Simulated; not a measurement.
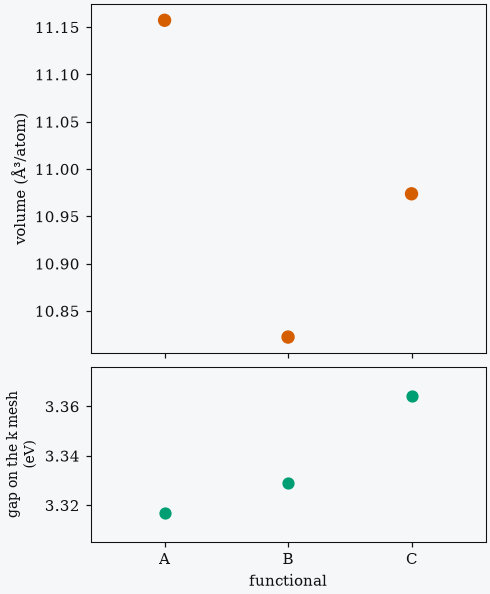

The picture above shows the volume by functional, with the gap on the k mesh below, for ZrO₂, space group Fm-3m (No. 225). The labels are replaced by letters. In alphabetical order the cases are: PBE; PBE+D3(BJ); PBEsol.

The cell holds 3 atoms.

Computed with an electronic-structure code: volume and cell lengths of one structure relaxed by several density functionals; plane waves with PAW datasets, Γ-centred k mesh. All runs: no spin polarisation.

occupations Gaussian; smearing width 0.02 eV.

The space group named is that of the starting cell.

Question: Which letter stands for which functional?

Answer: A: PBE (11.2 Å³/atom); B: PBEsol (10.8 Å³/atom); C: PBE+D3(BJ) (11.0 Å³/atom).

Run times: 3 of the runs behind this (inputs of 3 atoms) needed 6.3 to 7.5 s of wall time each, on one thread of Arm Neoverse V1. The hosts were shared, and the program was a development build.
